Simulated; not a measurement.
Consider this structure.

```
Sr Hf N
1.0
     3.31969    0.00000    0.00000
    -1.65985    2.87494    0.00000
     0.00000    0.00000   17.58214
Sr Hf N
3 3 6
Direct
  0.66667 0.33333 0.33333
  0.33333 0.66667 0.66667
  0.00000 0.00000 0.00000
  0.33333 0.66667 0.16667
  0.00000 0.00000 0.50000
  0.66667 0.33333 0.83333
  0.00000 0.00000 0.23312
  0.66667 0.33333 0.10021
  0.66667 0.33333 0.56645
  0.33333 0.66667 0.43355
  0.33333 0.66667 0.89979
  0.00000 0.00000 0.76688
```

Say what kind of structure these coordinates give.

Formula: SrHfN2. Space group R-3m (No. 166), lattice rhombohedral (trigonal R). It belongs to the family called α-NaFeO₂ type. It has 12 atoms to the cell (3 Sr, 3 Hf, 6 N). The polyhedra are HfN6 octahedra; they share edges. Each Sr atom is coordinated by six N in a distorted octahedral arrangement at 2.60 Å. Hf is coordinated by six N in a distorted octahedral arrangement at 2.24 Å. About every N there are three Sr and three Hf in a distorted octahedral arrangement (2.60 Å to Sr, 2.24 Å to Hf). Some metal-metal contacts may not be counted. With all bonds counted the structure is a three-dimensional framework. Leaving out the bonds to Sr, what remains is HfN2 layers parallel to (001).

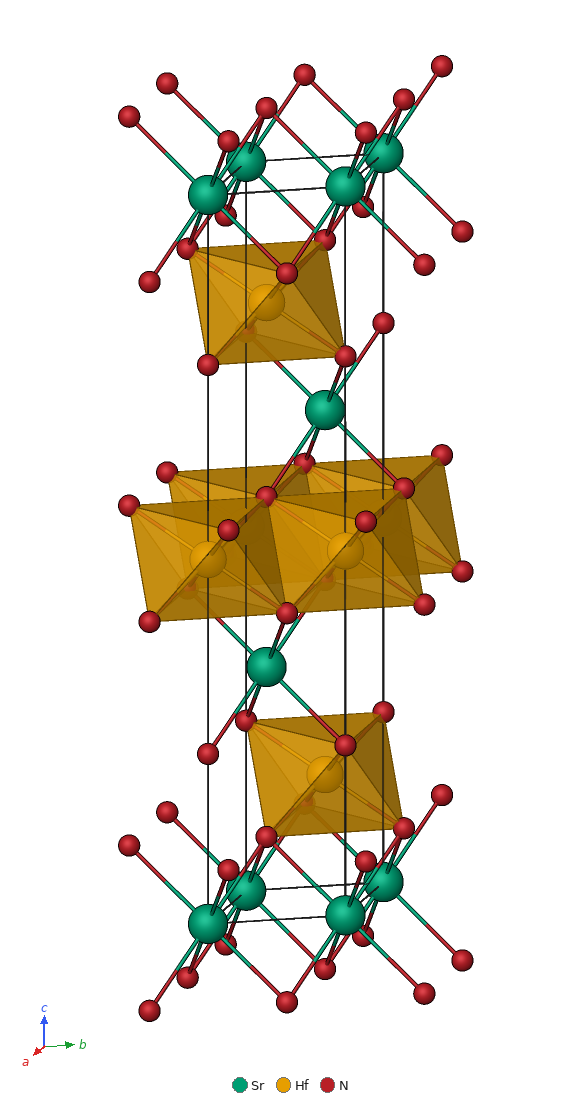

Polyhedral representation of a periodic structure, projected slightly off an axis. One conventional unit cell is outlined, and atoms on its boundary appear in each equivalent place. Some neighbours outside the box are added. Colours: strontium teal, hafnium orange, nitrogen red.

The initial geometry was a structure listed in the Materials Project. The structure drawn was relaxed with the program, DFT, PBEsol, plane waves, PAW.

Run time: the PBEsol relaxation behind this (8 atoms in its input) took 2.9 min on 2 threads of Arm Neoverse V2, with a peak memory of 0.62 GiB. Command: `dft run input.yaml --threads 2 --pin off --max-ram 2211MiB --backend cpu --events-out ev --progress --plain --runs-dir out`. The host was shared, so the time is rough. The program was a development build.
